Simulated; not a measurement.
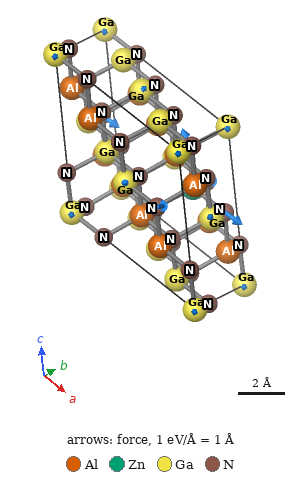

Starting geometry of a defect cell of composition Al$_{8}$ZnGa$_{7}$N$_{16}$ with the computed forces as blue arrows. The picture is a ball-and-stick view of the cell of the calculation, seen slightly off an axis.

Case: Zn on a Ga site (a), charge +0, atoms relaxed at the host's cell.

All numbers below come from DFT PBE, scalar-relativistic, plane waves, PAW.

Input
```yaml
crystal:
  lattice:
    - [-6.3365469572, 0.0, -4.4631407452]
    - [6.3365469572, 0.0, -4.4631407452]
    - [0.0, -6.3365469572, 4.4631407452]
  atoms:
    - { symbol: Al, position: [1.0, 0.75, 0.25] }
    - { symbol: Al, position: [0.25, 0.0, 0.75] }
    - { symbol: Al, position: [0.25, 0.5, 0.25] }
    - { symbol: Al, position: [0.75, 0.0, 0.25] }
    - { symbol: Al, position: [1.0, 0.25, 0.75] }
    - { symbol: Al, position: [0.5, 0.75, 0.75] }
    - { symbol: Al, position: [0.5, 0.25, 0.25] }
    - { symbol: Al, position: [0.75, 0.5, 0.75] }
    - { symbol: Zn, position: [0.75, 0.75, 0.5], spin: 0.2 }
    - { symbol: Ga, position: [0.0, 0.0, 0.0] }
    - { symbol: Ga, position: [0.0, 0.5, 0.5] }
    - { symbol: Ga, position: [0.5, 0.0, 0.5] }
    - { symbol: Ga, position: [0.75, 0.25, 0.0] }
    - { symbol: Ga, position: [0.25, 0.75, 0.0] }
    - { symbol: Ga, position: [0.25, 0.25, 0.5] }
    - { symbol: Ga, position: [0.5, 0.5, 0.0] }
    - { symbol: "N", position: [0.0058625417, 0.7558625417, 0.5], spin: 0.2 }
    - { symbol: "N", position: [0.2558625417, 0.0058625417, 0.0] }
    - { symbol: "N", position: [0.2558625417, 0.5058625417, 0.5] }
    - { symbol: "N", position: [0.7558625417, 0.0058625417, 0.5], spin: 0.2 }
    - { symbol: "N", position: [0.0058625417, 0.2558625417, 0.0] }
    - { symbol: "N", position: [0.5058625417, 0.7558625417, 0.0] }
    - { symbol: "N", position: [0.5058625417, 0.2558625417, 0.5] }
    - { symbol: "N", position: [0.7558625417, 0.5058625417, 0.0] }
    - { symbol: "N", position: [0.9941374583, 0.9941374583, 0.25] }
    - { symbol: "N", position: [0.2441374583, 0.2441374583, 0.75] }
    - { symbol: "N", position: [0.2441374583, 0.7441374583, 0.25] }
    - { symbol: "N", position: [0.7441374583, 0.2441374583, 0.25] }
    - { symbol: "N", position: [0.9941374583, 0.4941374583, 0.75] }
    - { symbol: "N", position: [0.4941374583, 0.9941374583, 0.75] }
    - { symbol: "N", position: [0.4941374583, 0.4941374583, 0.25], spin: 0.2 }
    - { symbol: "N", position: [0.7441374583, 0.7441374583, 0.75], spin: 0.2 }
  host:
    lattice:
      - [3.1682734786, 0.0, 0.0]
      - [0.0, 3.1682734786, 0.0]
      - [0.0, 0.0, 4.4631407452]
    atoms:
      - { symbol: Al, position: [0.5, 0.5, 0.5] }
      - { symbol: Ga, position: [0.0, 0.0, 0.0] }
      - { symbol: "N", position: [0.5, 0.0, 0.7382749166] }
      - { symbol: "N", position: [0.0, 0.5, 0.2617250834] }
basis:
  ecutwfc: 420
  xc_grid: 2
kpoints:
  mp_grid: { grid: [2, 2, 2], shift: [0.5, 0.5, 0.5] }
hamiltonian:
  xc: pbe
scf:
  occupations: { method: gaussian, width: 0.01 }
output:
  forces: true
  stress: false
  eigenvalues: true
  populations: true
  charged_corrections:
    defect_position: [0.75, 0.75, 0.5]
    epsilon: [[9.6244, 0.0, 0.0], [0.0, 9.6244, 0.0], [0.0, 0.0, 9.6691]]
  write_density: true
  write_potential: true
  elf: true
  volumetric_format: npy
magnetization:
  spin_polarized: true
relax:
  adjacent_minimum: "off"
  f_tol: 0.025
  max_steps: 45
```

Run as
```bash
dft run input.yaml --threads 4 --pin off --max-ram 6144MiB --backend cpu --events-out ev --progress --plain --runs-dir out
```

> What follows when this structure is relaxed?

It isn't relaxed: the largest force vector, on N atoms, is 1.02 eV/Å. The atoms end up moving mostly along the starting forces (cosine between the two patterns 0.90). The largest moves, 0.062 Å, are those of N17, N20, N31 and N32. N31 goes roughly along [−3 −3 −2]. By element the largest moves are N 0.062 Å, Ga 0.019 Å, Al 0.007 Å. Zn stays in place. The cell doesn't change. Near-neighbour distances that change, for instance: Zn9–N17 1.968 → 2.029 Å, Al1–N17 1.908 → 1.889 Å, Ga10–N32 1.968 → 1.955 Å, Ga10–N25 1.968 → 1.980 Å. Among the angles between lasting bonds that change: Zn9–N31–Ga16 107.2° → 104.5°, N20–Ga12–N23 107.2° → 105.1°, Al3–N31–Al7 112.3° → 114.3°. After 3 geometry steps the energy has fallen by 0.128 eV per cell of the calculation. Largest force component: 0.73 eV/Å at the start, 0.0076 eV/Å at the end.

Limits of the set-up: the k-point mesh may be coarse for a cell with partly filled bands; the periodic images lie only 7.8 Å apart, so the values are limited by the cell's size.

Time and hardware: a run of the PBE relaxation behind this (32 atoms in its input) needed 75 s on 4 threads of Arm Neoverse V1, with a peak memory of 1.3 GiB. The machine was shared with other jobs. The program was a development build.
